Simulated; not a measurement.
## Geometry relaxation, with input and output: RuSi6 (part 3 of 3)

Continued. System: RuSi6 (slab, 7 atoms in the cell). Method: DFT PBEsol, scalar-relativistic, plane waves, PAW, spin-polarised; cutoff 420 eV, 9×9×1 k-mesh, Gaussian smearing of 0.05 eV, collinear spins. The structure derives from an entry of the Crystallography Open Database. The input holds or restrains some coordinates. It belongs to a series of runs on one base structure; here: Ru put at a top Si site.

Geometry of the input (Å; fractional positions):
```
3.8417  0.0000  0.0000
-1.9209  3.3270  0.0000
0.0000  0.0000  26.0577
Si 0.3333  0.6667  0.3262
Si 0.0000  0.0000  0.3563
Si 0.0000  0.0000  0.4466
Si 0.6667  0.3333  0.4759
Si 0.6667  0.3333  0.5685
Si 0.3333  0.6667  0.5944
Ru 0.3333  0.6667  0.6934
```

## Output, continued
```
  k-point 1 ↑: bands = ["-71.6051", "-41.7314", "-41.7303", "-41.6220", "-11.0032", "-10.1648", "-9.3113", "-5.4913", "-3.5338", "-1.7919", "-1.5944", "-1.3203", "-1.1955", "-1.0948", "-0.7158", "-0.7131", "-0.6197", "-0.6072", "-0.0369", "-0.0276", "0.5266", "0.9564", "1.9494", "2.8281", "3.3130", "3.5788", "3.8690", "4.0241", "4.4618"]
  k-point 2 ↑: bands = ["-71.6050", "-41.7350", "-41.7313", "-41.6216", "-10.5805", "-9.7467", "-8.8876", "-5.4223", "-3.7896", "-2.9951", "-2.6633", "-2.1315", "-1.4759", "-1.3955", "-1.1256", "-1.0422", "-0.6827", "-0.4577", "-0.4202", "-0.4032", "0.2220", "0.9183", "1.9494", "2.4233", "3.0641", "3.2811", "4.4037", "4.5378", "5.0373"]
  k-point 11 ↓: bands = ["-70.5612", "-40.8115", "-40.4871", "-40.4871", "-8.2709", "-8.1049", "-7.0306", "-6.9496", "-6.2707", "-6.2103", "-3.7993", "-3.6332", "-3.5708", "-2.1092", "-2.0642", "-1.6847", "-0.1820", "0.0823", "0.1676", "0.4657", "0.5221", "1.8425", "2.9493", "3.0407", "3.8221", "4.4366", "4.4475", "4.9639", "5.9204"]
--- Relaxed structure (7 steps of the walk, 7 accepted, 0 SCFs on fresh bases) ---
  F+E_penalty+E_count = -9539.12397420 eV   max|allowed force component| = 1.469e-3 eV/Å
  atoms:
    - { symbol: Si, position: [0.33333333333333326, 0.6666666666666665, 0.3261993600999999] }
    - { symbol: Si, position: [5.286776307661908e-18, -9.251858538569896e-17, 0.3562936365999999] }
    - { symbol: Si, position: [5.286776307661908e-18, -9.251858538569896e-17, 0.44657646639999987] }
    - { symbol: Si, position: [0.6666666666666666, 0.3333333333333332, 0.4763954678642382] }
    - { symbol: Si, position: [0.6666666666666666, 0.3333333333333332, 0.5671949603189209] }
    - { symbol: Si, position: [0.33333333333333326, 0.6666666666666665, 0.5990657634978941] }
    - { symbol: Ru, position: [0.33333333333333326, 0.6666666666666665, 0.684284845555208] }
--- Löwdin populations: 7 sites ---
  site symbol       q [e]    m [muB]
     0     Si      3.9465    -0.6277
     1     Si      3.9685    -0.0020
     2     Si      3.9349    -0.0839
     3     Si      3.9717    -0.0426
     4     Si      3.9800     0.0738
     5     Si      3.8495    -0.0721
     6     Ru     16.0331     1.6619
  spilling = 0.007897 (of n_electrons = 40.000000)
```

## File populations.tsv
```
# site	symbol	l	j	q_up	q_dn
# orbitals = lowdin
# n_electrons = 40.000000
# spilling = 0.007897
0	Si	0_3S	-	0.632168	0.703656
0	Si	1_3P	-	1.027219	1.583435
1	Si	0_3S	-	0.596988	0.594305
1	Si	1_3P	-	1.386228	1.390941
2	Si	0_3S	-	0.598306	0.612022
2	Si	1_3P	-	1.327202	1.397364
3	Si	0_3S	-	0.600272	0.605478
3	Si	1_3P	-	1.364272	1.401681
4	Si	0_3S	-	0.623145	0.623209
4	Si	1_3P	-	1.403743	1.329870
5	Si	0_3S	-	0.603406	0.613959
5	Si	1_3P	-	1.285285	1.346876
6	Ru	0_4S	-	0.989016	0.989676
6	Ru	0_5S	-	0.365137	0.362046
6	Ru	1_4P	-	2.992561	2.992725
6	Ru	2_4D	-	4.500763	2.841148
```

## Trajectory as extended XYZ (Å, eV, eV/Å), 7 frames, from step=1 to step=7
```
7
Lattice="3.8417 0.0000 0.0000 -1.9209 3.3270 0.0000 0.0000 0.0000 26.0577" Properties=species:S:1:pos:R:3:forces:R:3 step=1 energy=-9538.69226
Si    0.0000    2.2180    8.5000    0.0000   0.0000   0.5304
Si    0.0000    0.0000    9.2842    0.0000   0.0000  -0.6971
Si    0.0000    0.0000   11.6367    0.0000   0.0000   0.1660
Si    1.9209    1.1090   12.4013    0.0000   0.0000   0.2154
Si    1.9209    1.1090   14.8134    0.0000   0.0000  -0.5509
Si    0.0000    2.2180   15.4874    0.0000   0.0000   2.1001
Ru    0.0000    2.2180   18.0674    0.0000   0.0000  -1.7640
7
Lattice="3.8417 0.0000 0.0000 -1.9209 3.3270 0.0000 0.0000 0.0000 26.0577" Properties=species:S:1:pos:R:3:forces:R:3 step=2 energy=-9539.06148
Si    0.0000    2.2180    8.5000    0.0000   0.0000   0.5330
Si    0.0000    0.0000    9.2842    0.0000   0.0000  -0.7125
Si    0.0000    0.0000   11.6367    0.0000   0.0000   0.2172
Si    1.9209    1.1090   12.4105    0.0000   0.0000   0.0949
Si    1.9209    1.1090   14.8048    0.0000   0.0000  -0.3486
Si    0.0000    2.2180   15.5419    0.0000   0.0000   1.0804
Ru    0.0000    2.2180   17.8738    0.0000   0.0000  -0.8682
7
Lattice="3.8417 0.0000 0.0000 -1.9209 3.3270 0.0000 0.0000 0.0000 26.0577" Properties=species:S:1:pos:R:3:forces:R:3 step=3 energy=-9539.08655
Si    0.0000    2.2180    8.5000    0.0000   0.0000   0.5183
Si    0.0000    0.0000    9.2842    0.0000   0.0000  -0.7372
Si    0.0000    0.0000   11.6367    0.0000   0.0000  -0.1123
Si    1.9209    1.1090   12.3584    0.0000   0.0000   0.2345
Si    1.9209    1.1090   14.7128    0.0000   0.0000   0.3804
Si    0.0000    2.2180   15.5888    0.0000   0.0000   0.3705
Ru    0.0000    2.2180   17.8708    0.0000   0.0000  -0.6537
7
Lattice="3.8417 0.0000 0.0000 -1.9209 3.3270 0.0000 0.0000 0.0000 26.0577" Properties=species:S:1:pos:R:3:forces:R:3 step=4 energy=-9539.10613
Si    0.0000    2.2180    8.5000    0.0000   0.0000   0.5100
Si    0.0000    0.0000    9.2842    0.0000   0.0000  -0.6923
Si    0.0000    0.0000   11.6367    0.0000   0.0000   0.2355
Si    1.9209    1.1090   12.4239    0.0000   0.0000  -0.0503
Si    1.9209    1.1090   14.7908    0.0000   0.0000  -0.1208
Si    0.0000    2.2180   15.6113    0.0000   0.0000  -0.5710
Ru    0.0000    2.2180   17.7803    0.0000   0.0000   0.6892
7
Lattice="3.8417 0.0000 0.0000 -1.9209 3.3270 0.0000 0.0000 0.0000 26.0577" Properties=species:S:1:pos:R:3:forces:R:3 step=5 energy=-9539.12387
Si    0.0000    2.2180    8.5000    0.0000   0.0000   0.5124
Si    0.0000    0.0000    9.2842    0.0000   0.0000  -0.6934
Si    0.0000    0.0000   11.6367    0.0000   0.0000   0.1850
Si    1.9209    1.1090   12.4148    0.0000   0.0000  -0.0103
Si    1.9209    1.1090   14.7800    0.0000   0.0000  -0.0058
Si    0.0000    2.2180   15.6095    0.0000   0.0000  -0.0309
Ru    0.0000    2.2180   17.8263    0.0000   0.0000   0.0440
7
Lattice="3.8417 0.0000 0.0000 -1.9209 3.3270 0.0000 0.0000 0.0000 26.0577" Properties=species:S:1:pos:R:3:forces:R:3 step=6 energy=-9539.12388
Si    0.0000    2.2180    8.5000    0.0000   0.0000   0.5123
Si    0.0000    0.0000    9.2842    0.0000   0.0000  -0.6934
Si    0.0000    0.0000   11.6367    0.0000   0.0000   0.1851
Si    1.9209    1.1090   12.4148    0.0000   0.0000  -0.0102
Si    1.9209    1.1090   14.7800    0.0000   0.0000  -0.0056
Si    0.0000    2.2180   15.6095    0.0000   0.0000  -0.0323
Ru    0.0000    2.2180   17.8263    0.0000   0.0000   0.0442
7
Lattice="3.8417 0.0000 0.0000 -1.9209 3.3270 0.0000 0.0000 0.0000 26.0577" Properties=species:S:1:pos:R:3:forces:R:3 step=7 energy=-9539.12397
Si    0.0000    2.2180    8.5000    0.0000   0.0000   0.5128
Si    0.0000    0.0000    9.2842    0.0000   0.0000  -0.6942
Si    0.0000    0.0000   11.6367    0.0000   0.0000   0.1808
Si    1.9209    1.1090   12.4138    0.0000   0.0000   0.0015
Si    1.9209    1.1090   14.7798    0.0000   0.0000  -0.0011
Si    0.0000    2.2180   15.6103    0.0000   0.0000   0.0006
Ru    0.0000    2.2180   17.8309    0.0000   0.0000  -0.0003
```

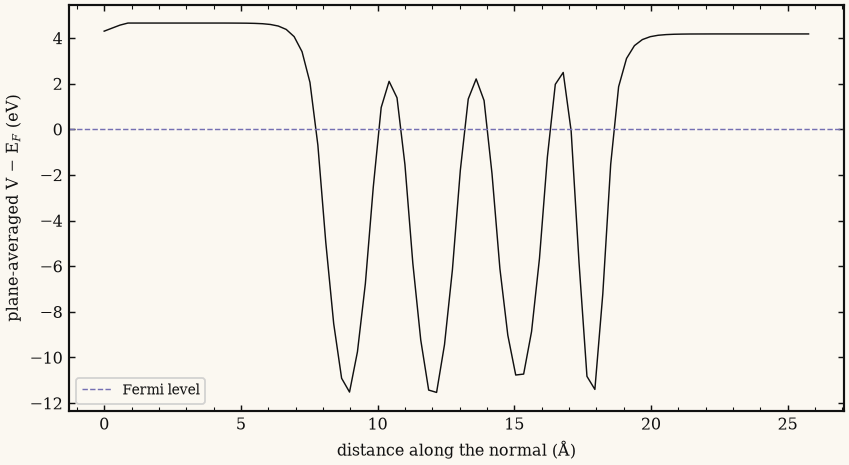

Fig. 1: Plane average of the electrostatic potential energy of an electron across the cell, from the Fermi level. The vacuum level lies 4.18 eV above the Fermi level on the upper side and 4.65 eV on the lower.

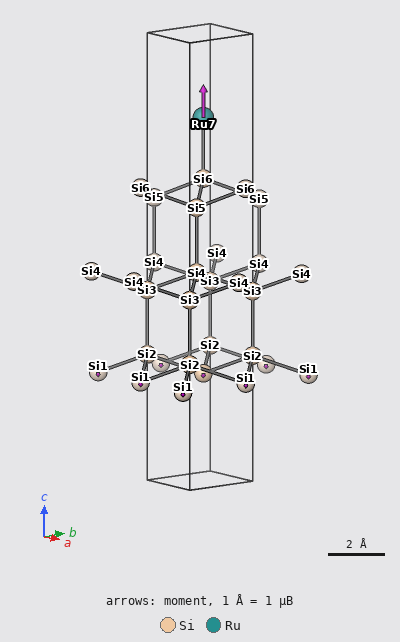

Fig. 2: Magnetic moments of the sites as pink arrows (ball-and-stick view of the cell of the calculation, with the vacuum cut short, seen slightly off an axis; neighbours outside the cell are drawn fainter; atoms are numbered from 1 in the order of the input); small moments hardly show. The run is collinear, so the axis drawn is arbitrary. Site moments: Ru7 (1.23 μB); Si1 (−0.19 μB). They are counted near the atoms and needn't add up to the moment of the cell.

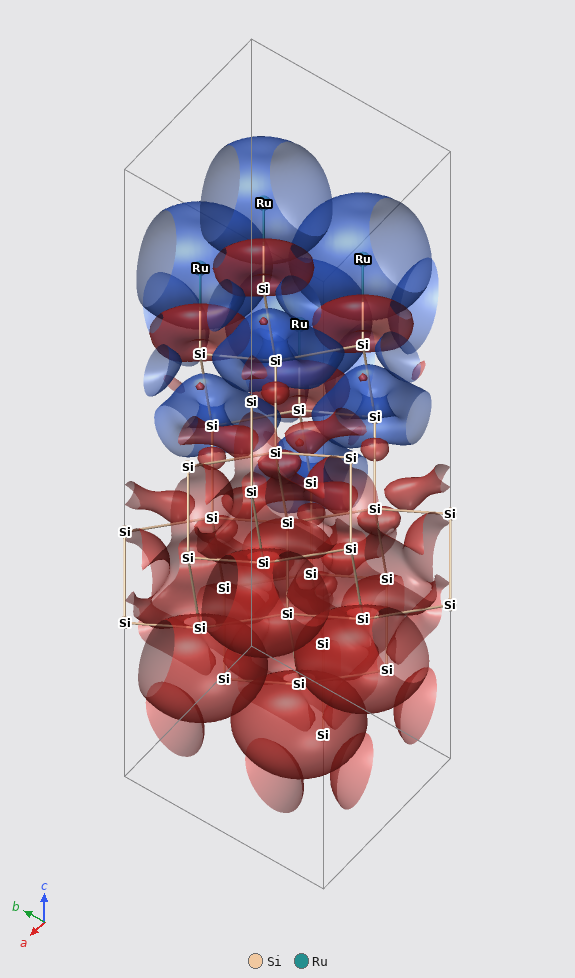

Fig. 3: Isosurfaces of the spin density (up minus down) at +0.006 (blue) and −0.006 e/Å³ (red), seen at an oblique angle. Sticks mark near contacts. The largest spin moments sit on Ru: +1.2 μB in one cell of 7 atoms: a single local moment. The cell of the calculation (7 atoms) carries 0.9 μB net. The fields are those of the smooth PAW valence density.

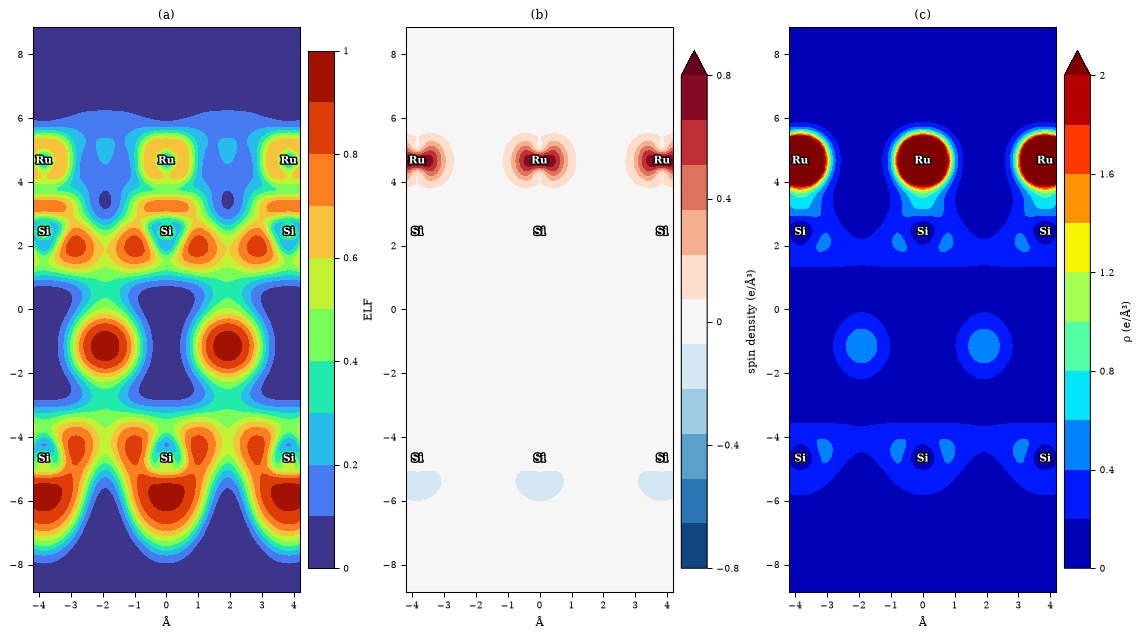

Fig. 4: (a) ELF; (b) spin density; (c) valence pseudo-density on the (11̄0) plane of the calculation cell, a cut from vacuum to vacuum. Si–Ru (2.22 Å): ρ is about 0.83 e/Å³ halfway; the ELF is about 0.55 at the midpoint. The density dies away to nearly zero in the vacuum. The strong features right at Ru lie inside the PAW spheres (semicore, d or f shells) and say nothing about bonding. The largest spin moments sit on Ru: +1.2 μB in one cell of 7 atoms: a single local moment. The cell of the calculation (7 atoms) carries 0.9 μB net.

## Summary

| quantity | value |
| --- | --- |
| outcome | converged under the restraints of the input |
| electrons treated | 40 |
| free energy | −9539.1240 eV |
| work function, top face | 4.18 eV |
| work function, bottom face | 4.65 eV |
| Fermi energy | 0.509 eV |
| gap on the k-point mesh | none (metallic) |
| net moment of the cell | 0.89 μB |
| integrated absolute moment | 2.59 μB |
| final volume | 333.06 Å³ |
| work function (upper face) | 4.18 eV |
| largest force (length of the vector) at the end, held atoms and coordinates included | 0.694 eV/Å |
| hardware | 1 thread of Intel Xeon @ 2.70GHz, 189 GiB of memory available, shared host |
| wall time | 3.2 min |
| peak memory | 0.66 GiB |

## Remarks

Warnings of the run: the exchange-correlation potential is rough where the density is thin.
